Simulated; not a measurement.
## Single-point calculation of IrO2 (part 1 of 2)

The run: single-point calculation of IrO2 (slab, 24 atoms in the cell). Method and program: DFT PBEsol, scalar-relativistic, plane waves, PAW, no spin polarisation.

The structure derives from an entry of the Crystallography Open Database. It belongs to a series of runs on one base structure; here: (1 1 0) slab cut from the bulk.

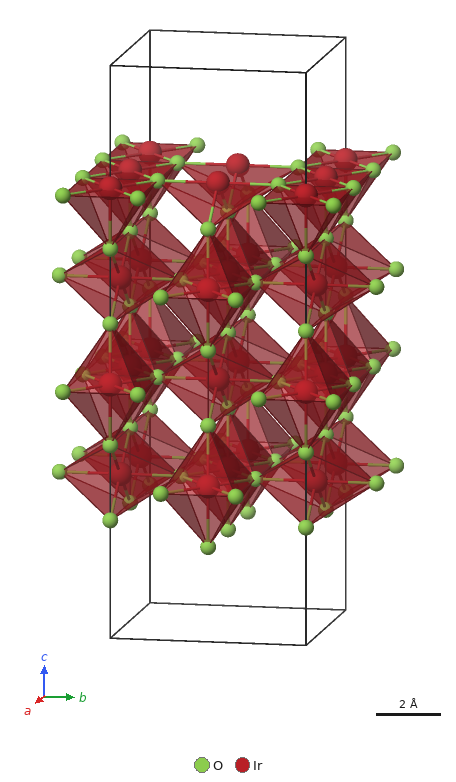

**Figure 1.** The structure as given in the input (polyhedral view of the 2 × 1 repeat of the cell, with the vacuum cut short, seen slightly off an axis; polyhedra are completed across the faces of the cell). An atom can appear more than once, as a periodic image.

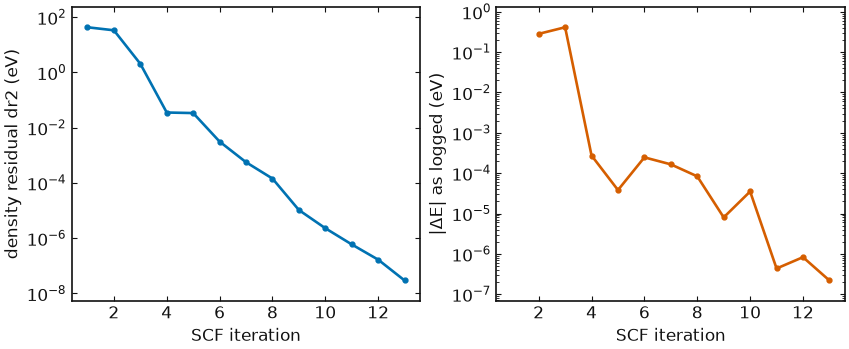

**Figure 2.** Convergence of the self-consistent field: density residual dr2 and size of the energy change against the SCF iteration. The residual falls at every step.

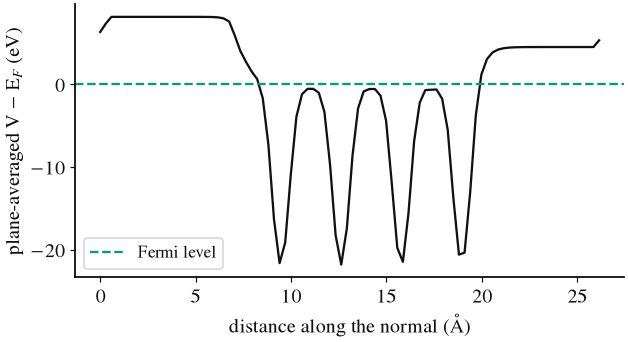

**Figure 3.** Plane average of the electrostatic potential energy of an electron across the cell, from the Fermi level. The vacuum level lies 4.50 eV above the Fermi level on the upper side and 8.14 eV on the lower.

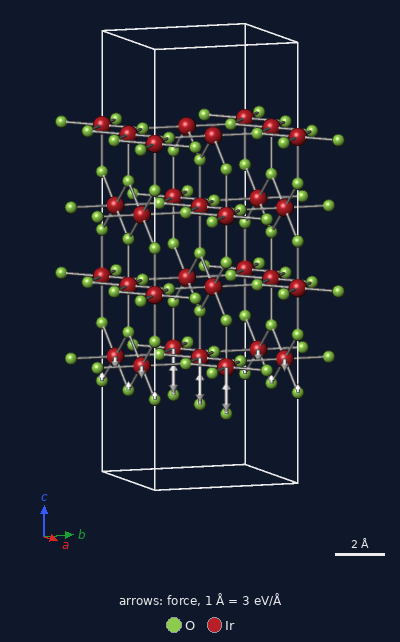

**Figure 4.** Forces on the atoms as white arrows (ball-and-stick view of the 2 × 1 repeat of the cell, with the vacuum cut short, seen slightly off an axis; bonded neighbours outside the cell are drawn too); the smallest are left out. The largest act on Ir3 (5.68 eV/Å); O1 (4.13 eV/Å). Atoms are counted from 1 in the order of the input and aren't labelled in the picture. The geometry is not a stationary point of this energy.

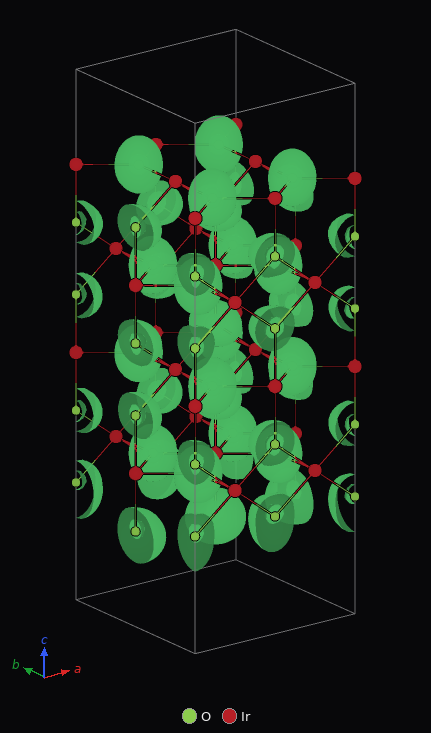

**Figure 5.** Isosurface of the electron localisation function at 0.65 (green), seen at an oblique angle. Core shells and regions of very low density are left out. Sticks mark near contacts. Profiles from the grid: Ir–O (1.95 Å): the ELF is about 0.20 at the midpoint (a polar contact without a shared pair, in a metal). Core electrons are frozen (PAW), so the fields are smoothed inside the atomic spheres.

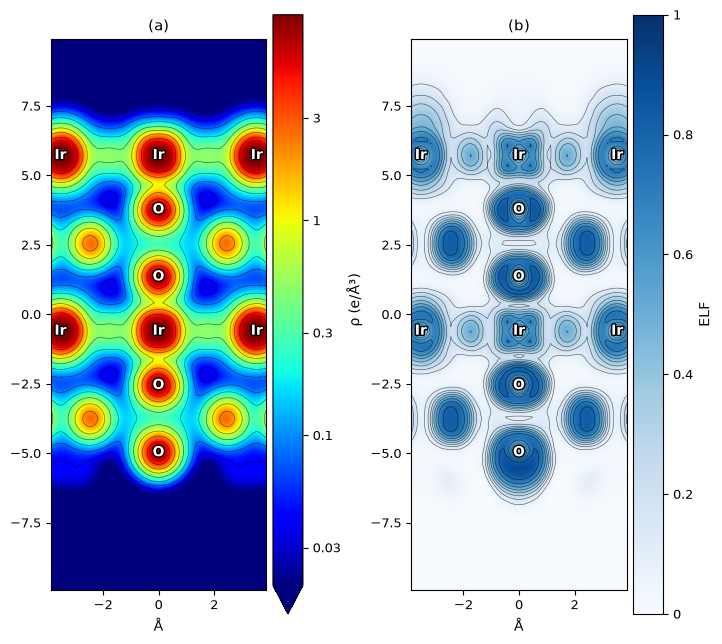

**Figure 6.** (a) valence electron density; (b) ELF on the (110) plane of the calculation cell, a cut from vacuum to vacuum. Ir–O (1.95 Å): ρ is about 0.99 e/Å³ halfway; the ELF is about 0.20 at the midpoint (a polar contact without a shared pair, in a metal). The density dies away to nearly zero in the vacuum. The strong features right at Ir lie inside the PAW spheres (semicore, d or f shells) and say nothing about bonding.

The input and output of the run follow.

**Input file**
```yaml
crystal:
  lattice:
    - [3.1535737111, 0.0, 0.0]
    - [0.0, 6.3236398647, 0.0]
    - [0.0, 0.0, 26.4380856954]
  atoms:
    - { symbol: O, position: [0.0, 0.5, 0.2836816586] }
    - { symbol: O, position: [0.0, 0.0, 0.3118013898] }
    - { symbol: Ir, position: [0.0, 0.5, 0.3575382124] }
    - { symbol: Ir, position: [0.5, 0.0, 0.3575382124] }
    - { symbol: O, position: [0.5, 0.3087819579, 0.3575382124] }
    - { symbol: O, position: [0.5, 0.6912180421, 0.3575382124] }
    - { symbol: O, position: [0.0, 0.0, 0.4032750349] }
    - { symbol: O, position: [0.0, 0.5, 0.4313947662] }
    - { symbol: Ir, position: [0.0, 0.0, 0.4771315887] }
    - { symbol: Ir, position: [0.5, 0.5, 0.4771315887] }
    - { symbol: O, position: [0.5, 0.8087819579, 0.4771315887] }
    - { symbol: O, position: [0.5, 0.1912180421, 0.4771315887] }
    - { symbol: O, position: [0.0, 0.5, 0.5228684113] }
    - { symbol: O, position: [0.0, 0.0, 0.5509881425] }
    - { symbol: Ir, position: [0.0, 0.5, 0.5967249651] }
    - { symbol: Ir, position: [0.5, 0.0, 0.5967249651] }
    - { symbol: O, position: [0.5, 0.3087819579, 0.5967249651] }
    - { symbol: O, position: [0.5, 0.6912180421, 0.5967249651] }
    - { symbol: O, position: [0.0, 0.0, 0.6424617876] }
    - { symbol: O, position: [0.0, 0.5, 0.6705815189] }
    - { symbol: Ir, position: [0.0, 0.0, 0.7163183414] }
    - { symbol: Ir, position: [0.5, 0.5, 0.7163183414] }
    - { symbol: O, position: [0.5, 0.8087819579, 0.7163183414] }
    - { symbol: O, position: [0.5, 0.1912180421, 0.7163183414] }
basis:
  ecutwfc: 420
kpoints:
  mp_grid: { grid: [11, 6, 1] }
hamiltonian:
  xc: pbesol
scf:
  occupations: { method: gaussian, width: 0.1 }
output:
  forces: true
  stress: true
  eigenvalues: true
  write_density: true
  write_potential: true
  elf: true
  volumetric_format: npy
efield:
  axis: 3
  dipole_correction: true
  ramp_width: 0.04
```

Run as:
```bash
dft run input.yaml --threads 2 --pin off --max-ram 5120MiB --backend cpu --events-out ev --progress --plain --runs-dir out
```

**Log**
```
Engine: dft, x86_64-unknown-linux-gnu
Pseudopotentials: kind: paw
Pseudopotential: O, paw, valence charge 6, recommended cutoff 420 eV (normal), O.paw
Pseudopotential: Ir, paw, valence charge 17, recommended cutoff 420 eV (normal), Ir.paw
Functional definition: PBEsol
  exchange = pbesol_x
  correlation = pbesol_c
Crystal: 24 atoms, lattice volume = 527.230 Å³
Basis set: ecut = 420 eV, 10351 PW (Γ), exchange–correlation on 48×90×360 points (8 copies of the dense FFT grid, shifted against one another)
Bands: 140, of which v1, the nominal top of the filled ones, is band 116 counted from 1 (115 counted from 0)
Symmetry: 4 space group operations
Space group: Pmm2 (ITA 25), of the structure as read, at distance tolerance 8.1e-5 Å
k-points: 24 of 66
Non-local potential: O, projectors of the file, l = 0: 2, l = 1: 2, l = 2: 1
Non-local potential: Ir, projectors of the file, l = 0: 3, l = 1: 2, l = 2: 2, l = 3: 1
PAW form: soft (Blöchl's): semilocal exchange-correlation on the pseudo side does not see the compensation charge
PAW frozen core: O, regenerated for the run's functional, and the local potential with it (the file was generated under x = pbe(κ = 0.804, μ = 0.2195149727645171), c = pbe(β = 0.06672455060314922))
PAW frozen core: Ir, regenerated for the run's functional, and the local potential with it (the file was generated under x = pbe(κ = 0.804, μ = 0.2195149727645171), c = pbe(β = 0.06672455060314922))
PAW one-centre angular grid: O, 110 points (default); XC on 64 Gauss nodes
PAW one-centre angular grid: Ir, 590 points (default); XC on 64 Gauss nodes
Initial density: superposition of atomic densities (neutral atoms: chi_scale 0, normalization atom), corrected by the library's trained network
Initial wavefunctions: pseudopotential atomic-orbital guess
Functional: x = pbesol(κ = 0.804, μ = 0.12345679012345678), c = pbesol(β = 0.046)
```

Cost: the PBEsol single point behind this (24 atoms in its input) took 2.7 min (wall time) on 2 threads of Intel Xeon Platinum 8488C (Sapphire Rapids), with a peak memory of 1.9 GiB. The host was shared with other jobs. The program was a development build.
